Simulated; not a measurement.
## A series of single points on Nb$_{2}$N

System: Nb$_{2}$N (P-3m1, 3 atoms in the cell).
Method: DFT PBE, scalar-relativistic, plane waves, PAW, no spin polarisation.

The 5 runs differ only in the geometry, by a strain of the cell at fixed fractional positions. Against run 3, the strain is εxx = −0.69 η, εyy = −0.69 η and εzz = η. The structure derives from a Materials Project entry.

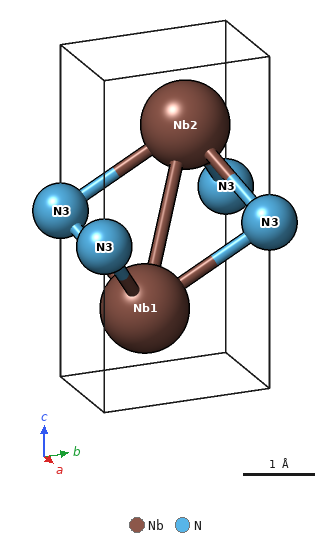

Figure 1. The structure of run 3 (ball-and-stick view of the cell of the calculation, seen slightly off an axis; atoms are numbered from 1 in the order of the input).

## Input of run 3
```yaml
crystal:
  lattice:
    - [3.1409738443, 0.0, 0.0]
    - [-1.5704869221, 2.7201631418, 0.0]
    - [0.0, 0.0, 4.7975]
  atoms:
    - { symbol: Nb, position: [0.6666666667, 0.3333333333, 0.2533698417] }
    - { symbol: Nb, position: [0.3333333333, 0.6666666667, 0.7466301583] }
    - { symbol: "N", position: [0.0, 0.0, 0.5] }
basis:
  ecutwfc: 520.0
kpoints:
  mp_grid: { grid: [15, 15, 8] }
hamiltonian:
  xc: pbe
scf:
  occupations: { method: gaussian, width: 0.15 }
output:
  forces: true
  stress: true
  eigenvalues: true
```

Command:
```bash
dft run input.yaml --threads 2 --pin off --max-ram 4096MiB --backend cpu --events-out ev --progress --plain --runs-dir out
```

Lattice vectors (Å) and fractional positions of run 3:
```
   3.140974    0.000000    0.000000
  -1.570487    2.720163    0.000000
   0.000000    0.000000    4.797500
Nb  0.666667  0.333333  0.253370
Nb  0.333333  0.666667  0.746630
N   0.000000  0.000000  0.500000
```

Run 2 differs from it as follows:
```diff
-    - [3.1409738443, 0.0, 0.0]
-    - [-1.5704869221, 2.7201631418, 0.0]
-    - [0.0, 0.0, 4.7975]
+    - [3.1849, 0.0, 0.0]
+    - [-1.59245, 2.7582043085, 0.0]
+    - [0.0, 0.0, 4.7006]
```

## Results, with one run withheld

```csv
run,strain parameter η (%),"free energy per atom, from the lowest run given (meV)",pressure (GPa)
1,−4.0413,39.22,−0.74
2,−2.0193,?,?
3,0.0000,0.00,2.61
4,4.0413,28.92,7.80
5,6.0599,67.02,11.16
```

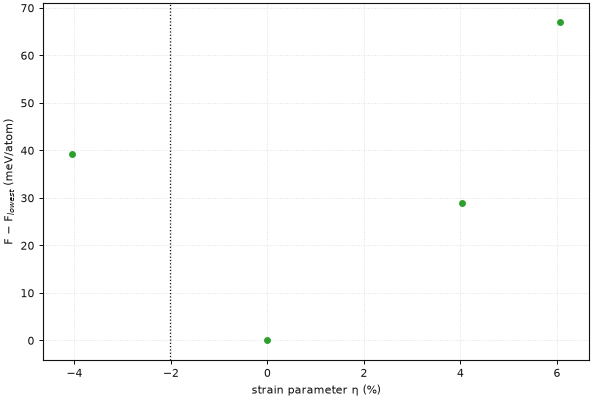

Figure 2. Free energy per atom of the runs given; the dotted line marks run 2.

What should run 2 give?

A quadratic polynomial in the coordinate, fitted to the 4 runs given, misses them by at most 0.56 meV per atom. With x = η − 1.5150, it reads F = 3.0476 + 4.8587 x + 2.0425 x² (meV per atom). At run 2 it gives 11.39 meV per atom, and the run itself gives 10.87. The fit has its minimum at η = 0.3256 %. So low a polynomial doesn't follow these energies more closely.

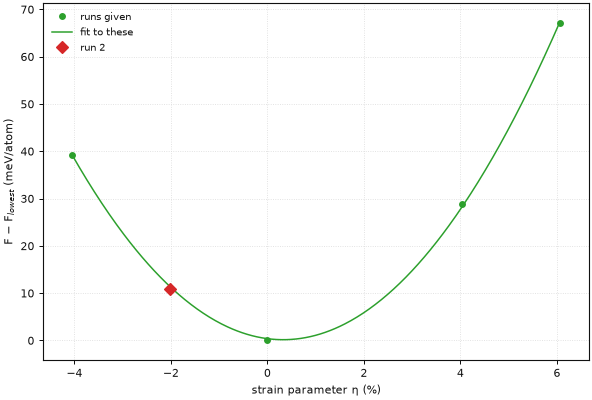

Figure 3. The fit and the withheld run.

## Output, shortened to warnings, some set-up lines, iterations and results (run 2)
```
Basis set: ecut = 520 eV, 1103 PW (Γ), exchange–correlation on 48×48×72 points (8 copies of the dense FFT grid, shifted against one another)
Symmetry: 12 space group operations
k-points: 192 of 1800
Initial density: superposition of atomic densities (neutral atoms: chi_scale 0, normalization atom), corrected by the library's trained network
[...]
SCF iter   1: F=—  HF=-9490.987417 eV  |F-HF|=—  |Δ(HF+E_count)|=         —  Δρ=4.98e-3  dr2=5.53e-3  ethr=1.77e-3  ⟨swp⟩=5.0  Hψ=16929  notcnv=0
SCF iter   2: F=—  HF=-9490.987018 eV  |F-HF|=—  |Δ(HF+E_count)|=   3.98e-4  Δρ=2.97e-3  dr2=2.53e-3  ethr=1.79e-5  ⟨swp⟩=1.0  Hψ=5392  notcnv=0
SCF iter   3: F=—  HF=-9490.987143 eV  |F-HF|=—  |Δ(HF+E_count)|=   1.25e-4  Δρ=7.70e-4  dr2=5.85e-4  ethr=8.16e-6  ⟨swp⟩=2.0  Hψ=5221  notcnv=0
SCF iter   4: F=—  HF=-9490.987010 eV  |F-HF|=—  |Δ(HF+E_count)|=   1.34e-4  Δρ=2.00e-4  dr2=1.81e-5  ethr=1.89e-6  ⟨swp⟩=2.1  Hψ=5551  notcnv=0
SCF iter   5: F=—  HF=-9490.987023 eV  |F-HF|=—  |Δ(HF+E_count)|=   1.30e-5  Δρ=5.74e-5  dr2=1.16e-6  ethr=5.85e-8  ⟨swp⟩=2.1  Hψ=5814  notcnv=0
SCF iter   6: F=-9490.987023 eV  HF=-9490.987023 eV  |F-HF|=7.24e-10  |Δ(HF+E_count)|=   8.82e-8  Δρ=1.16e-5  dr2=2.18e-8  ethr=3.23e-10  ⟨swp⟩=3.8  Hψ=15940  notcnv=0
SCF 1 converged in 6 iterations: F = -9490.987023 eV  dr2 = 2.18e-8
SCF converged after 6 iterations
Free energy (F): -9490.987023 eV
Harris-Foulkes:  -9490.987023 eV  (|F-HF|=7.24e-10)
Internal energy: -9490.974440 eV  (E = F + TS)
E sigma→0 (E₀):  -9490.980731 eV
Entropy (-TS):   -0.012583 eV (-4.194 meV/atom)
Fermi energy:    18.146111 eV
--- Per-component energies (eV) ---
  E_band       = -118.000716
  E_kinetic    = 920.135839
  E_local      = -1579.377110  (includes V_loc(G=0)·N_el)
  E_nonlocal   = 282.219621
  E_hartree    = 497.674068
  E_xc         = -412.169524
  E_vxc        = -503.726543  (∫ρ·V_xc dr)
  E_paw        = -6272.919199  (= ΣΔE_a)
  E_vpaw       = -232.597247  (= ΣTr[D̂ρ^β])
  E_aug_tail   = 0.000019  (compensation charges beyond the density's cutoff)
  E_ewald      = -2926.538155
  E_smearing   = -0.012583  (= −TS)
  E_closure    = 0.000000  (closes the sum)
  Σ components = -9490.987023   (vs F -9490.987023, Δ=0.00e0)
--- Forces (eV/Å), atoms counted from 1 ---
  atom   1  Nb     0.00000000    -0.00000000     0.21168961
  atom   2  Nb     0.00000000     0.00000000    -0.21168961
  atom   3  N      0.00000000    -0.00000000     0.00000000
  max |Σ_I F_I| component: 1.85e-17 eV/Å
--- Stress (GPa, compression-positive) ---
       -2.592220       0.000000      -0.000000
        0.000000      -2.592220      -0.000000
       -0.000000      -0.000000       7.400980
  P = ⅓ Tr σ = 0.7388 GPa (7.388 kbar)
```

Notes: The cell holds an odd number of electrons but the run has no spin polarisation, so it comes out as a metal.

Cost: 5 timed runs behind this (PBE single point; inputs of 3 atoms) needed 3.9 to 4.5 s of wall time each (median 4.2 s), on 2 threads of Intel Xeon Platinum 8259CL (Skylake/Cascade Lake). The hosts were shared, and the program was a development build.
